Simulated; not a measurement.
Input structure:

```
CELL_PARAMETERS angstrom
2.41169 0.00000 0.00000
0.00000 4.39221 0.00000
0.00000 0.00000 8.48342
ATOMIC_POSITIONS crystal
B 0.00000 0.32615 0.25000
B 0.50000 0.17385 0.75000
N 0.00000 0.34392 0.75000
N 0.50000 0.15608 0.25000
B 0.50000 0.82615 0.25000
B 0.00000 0.67385 0.75000
N 0.50000 0.84392 0.75000
N 0.00000 0.65608 0.25000
```

> Say what kind of structure these coordinates give.

The material is BN. Its lattice is base-centred orthorhombic, its space group Cmcm (No. 63). With Z = 4, the cell contains 4 B, 4 N. The coordination shell of B holds three N in a trigonal planar arrangement at 1.42 to 1.45 Å. N is surrounded by three B in a trigonal planar arrangement at 1.42 to 1.45 Å. The contacts within bonding distance build BN layers parallel to (001).

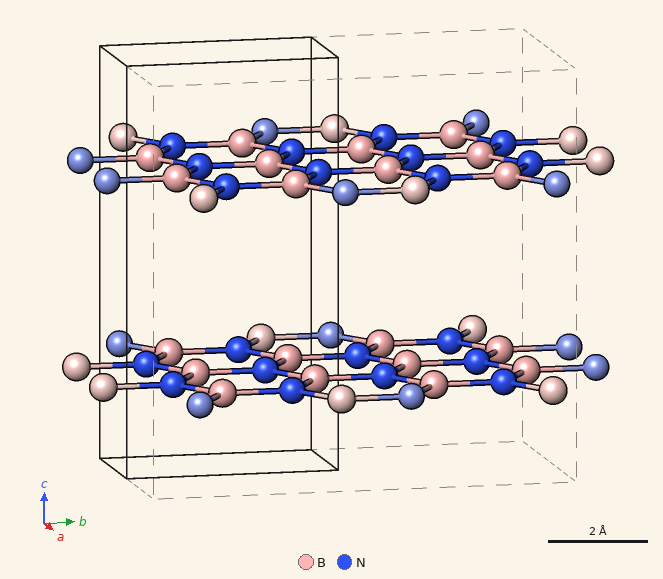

The image is a ball-and-stick drawing of a crystal, viewed slightly off an axis. The solid frame is a single conventional unit cell within a 2×2×1 block. Bonds that leave the box are completed with the atoms at their other ends, in fainter colours.

Its origin is a structure listed in the Materials Project. It was relaxed with DFT PBE, scalar-relativistic, plane waves, PAW under a constraint or pressure on the cell, so some stress remains.

At this level of theory the run's own cell isn't at rest (compressed, at 9 GPa), so its distances can differ from those at equilibrium, the more so the softer the solid.

Time and hardware: the PBE cell relaxation behind this (4 atoms in its input) needed 2.1 min of wall time on one thread of Arm Neoverse V2, with a peak memory of 0.4 GiB. The command was `dft run input.yaml --threads 1 --pin off --max-ram 2560MiB --backend cpu --events-out ev --progress --plain --runs-dir out`. The host was shared, so the time is rough. The program was a development build.
